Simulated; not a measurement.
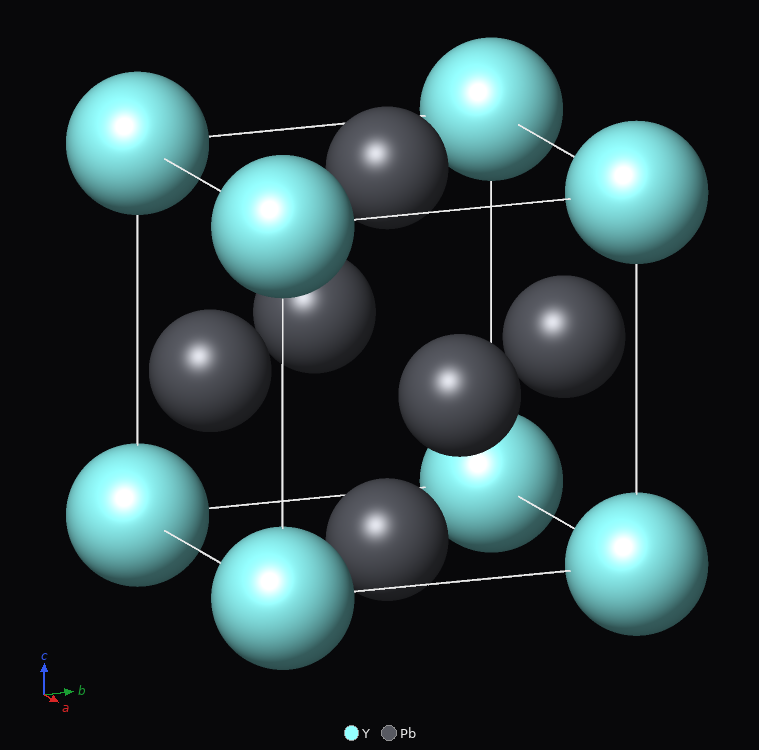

View slightly off an axis, drawn as a spheres-only model. The conventional unit cell is outlined; an atom on or near a face, edge or corner is repeated at each equivalent position.

Q: What is the formula unit?

A: YPb3. The cell holds 1 Y, 3 Pb, counting shared atoms by their share.

Q: Lattice type?

A: Primitive cubic.

Q: Space group?

A: Pm-3m (No. 221), with Y on 1a and Pb on 3c.

Q: Which known structure type is this?

A: Cu₃Au (L1₂) type.

The initial geometry was a structure based on an entry of the Crystallography Open Database. The cell was then strained or its atoms displaced on purpose. It went into a calculation with the program.

Timing: the r2SCAN single point behind this (4 atoms in its input) needed 43 s (wall time) on one thread of Arm Neoverse V1, with a peak memory of 0.65 GiB. The host was shared, so the time is rough. The program was a development build.
